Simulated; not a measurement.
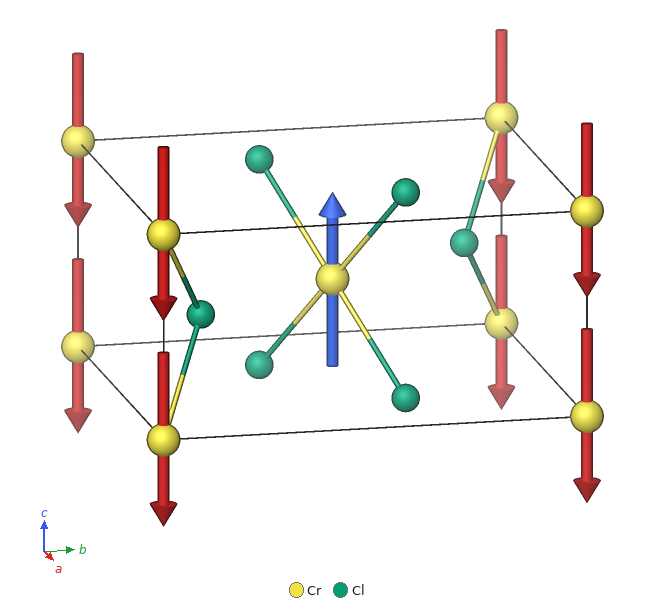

The figure gives a ball-and-stick picture of the atoms, viewed slightly off an axis. Lines trace the edges of the simulation cell. Arrows are the site magnetic moments above 0.25 μB (those induced on non-metal atoms are left out); longer means larger, in their computed directions (spin part only); red points roughly along the largest moment (counted as +), blue roughly against it and purple across it. The run used spinors without spin-orbit coupling, so the overall direction is arbitrary.

This is the state reached for CrCl2. Method used: DFT, PAW plane waves, PBE. It ran with a 420 eV plane-wave basis, k-points on a 3×3×5 grid, Fermi-Dirac smearing of 0.1 eV, spinor wavefunctions.

What order do the moments form, and how large are they?

Answer. Antiferromagnetic (within this cell). Site moments: 1 Cr +3.3 μB and 1 Cr −3.3 μB. The net spin moment of the whole cell is 0.0 μB.

The structure comes from a structure as deposited in the Crystallography Open Database, scaled to 100.8 % of the listed volume. Atoms and cell were optimised with DFT, PAW plane waves, PBE.

Time and hardware: the run behind this (6 atoms in its input) took 2.2 min of wall time on 2 threads of Intel Xeon Platinum 8488C (Sapphire Rapids), with a peak memory of 0.76 GiB. The host was shared with other jobs. The program was a development build.
